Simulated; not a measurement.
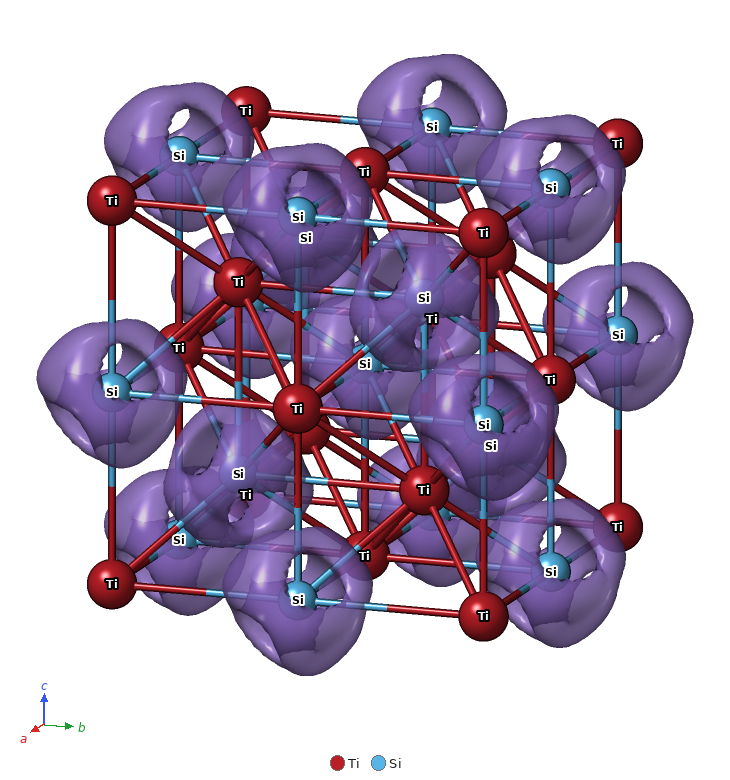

The picture shows: TiSi. Isosurface of the electron localisation function at 0.65 (purple), seen slightly off an axis. Only the valence region is drawn (cores and ρ < 0.01 e/Å³ removed). Sticks mark near contacts.

Space group Fd-3m; computed without spin polarisation.

These are results of DFT PBE, scalar-relativistic, plane waves, PAW, not measurements.

Core electrons are frozen (PAW), and the valence fields are smoothed inside the atomic spheres.

### Identify the bonds, lone pairs and shells in this picture.

The surface consists of eight regions wrapped around Si (the valence shell of each), counted in one cell of 16 atoms. Any copies at cell faces, edges or corners count once.

Values along some short contacts:
Ti–Si (2.67 Å): the ELF peaks at about 0.75 in the valence shell of Si, 0.9 Å from its nucleus, and is about 0.45 at the midpoint. Ti–Ti (2.67 Å): the ELF is about 0.20 at the midpoint (no localised pair shows between them).

The PBE cell relaxation behind this (4 atoms in its input) took 52 s of wall time on one thread (processor not recorded). The command was `dft run input.yaml --threads 1 --pin off --max-ram 2560MiB --backend cpu --events-out ev --progress --plain --runs-dir out`. The program was a development build.
